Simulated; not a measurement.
System: rocksalt NaI, space group Fm-3m (No. 225), 2 atoms in the primitive cell, relaxed with r2SCAN.

Space group Fm-3m (No. 225). a = 6.459 Å, b = 6.459 Å, c = 6.459 Å, α = 90.00°, β = 90.00°, γ = 90.00°
| atom | site | symmetry | x | y | z |
| --- | --- | --- | --- | --- | --- |
| Na | 4a | m-3m | 0.0000 | 0.0000 | 0.0000 |
| I | 4b | m-3m | 0.5000 | 0.0000 | 0.0000 |

Computed with an electronic-structure code: PBE, built-in PAW set, no spin polarisation, no spin-orbit coupling, 8×8×8 k mesh, 420 eV cutoff, Fermi-Dirac smearing of 0.02 eV.

Predict the main features of the band structure and density of states. The path is Γ–X–U|K–Γ–L–W–X.

A wide-gap semiconductor or insulator. The gap along this path is 3.66 eV and direct: both edges lie at Γ. Three bands meet at the valence-band top at Γ: it is triply degenerate (spin aside). The top valence band spans 0.9 eV and the lowest conduction band 2.5 eV. The direct gaps are 6.79 eV at W, 5.39 eV at L and 3.66 eV at Γ.

Spin-orbit coupling is left out, which matters for I. LDA, GGA and most meta-GGA functionals understate gaps.

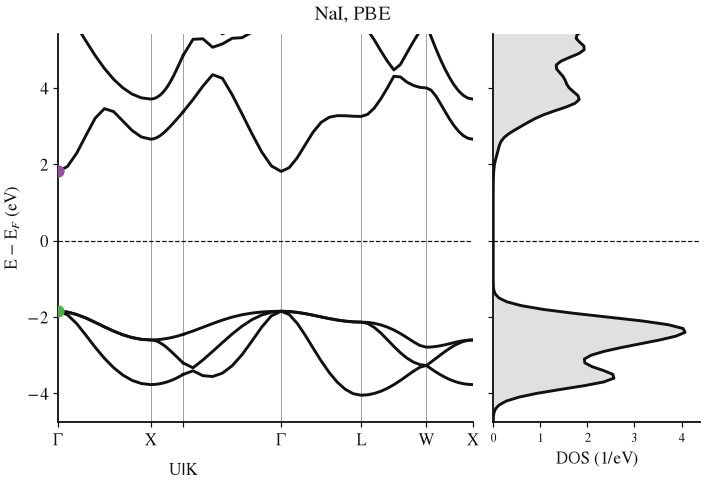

Band structure and density of states. Energies are counted from the Fermi level. The DOS curve is built from the levels of the k mesh with Gaussians 0.55 eV wide, which also blur the band edges; ripples of that width can come from the mesh.

Timing: the PBE band structure behind this (2 atoms in its input) needed 1.7 s (wall time) on 2 threads of AMD EPYC 7R13 (Zen 3), with a peak memory of 0.47 GiB. The command was `dft run input.yaml --threads 2 --pin off --max-ram 29491MiB --backend cpu --events-out ev --progress --plain --runs-dir out`. The host was shared with other jobs. The program was a development build.
